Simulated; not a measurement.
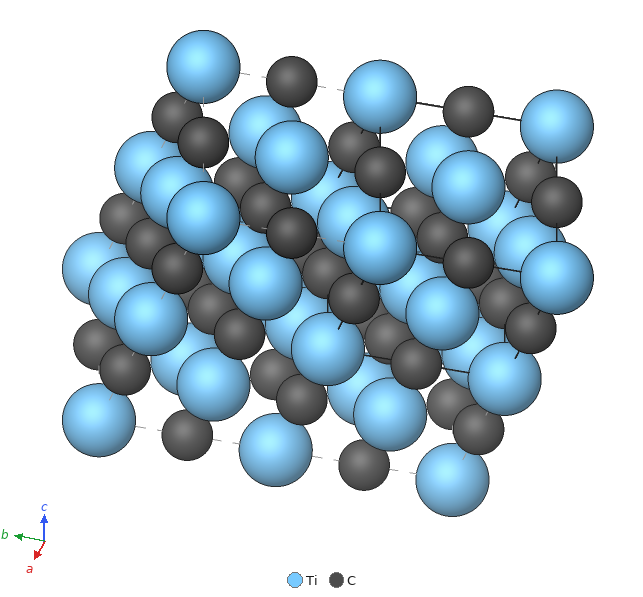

The figure gives a spheres-only picture of the atoms, viewed from a general direction. The conventional unit cell (solid box) is repeated to 2×2×1 cells. Cell: a = 4.127 Å, b = 4.127 Å, c = 4.127 Å, α = 90.00°, β = 90.00°, γ = 90.00°.

Explain the picture.

The material is TiC. The structure has Fm-3m (No. 225) symmetry and a face-centred cubic lattice. Its structure type: rock salt (NaCl type). With Z = 4, the cell contains 4 Ti, 4 C.

Origin of the cell: a structure listed in the Materials Project. It was relaxed with DFT PBEsol, scalar-relativistic, plane waves, PAW under a constraint or pressure on the cell, so some stress remains.

At this level of theory the run's own cell isn't at rest (compressed, at 40 GPa), so its distances can differ from those at equilibrium, the more so the softer the solid.

The run behind this (2 atoms in its input) took 9 s on one thread of Intel Xeon Platinum 8259CL (Skylake/Cascade Lake), with a peak memory of 0.41 GiB. The host was shared, so the time is rough. The program was a development build.
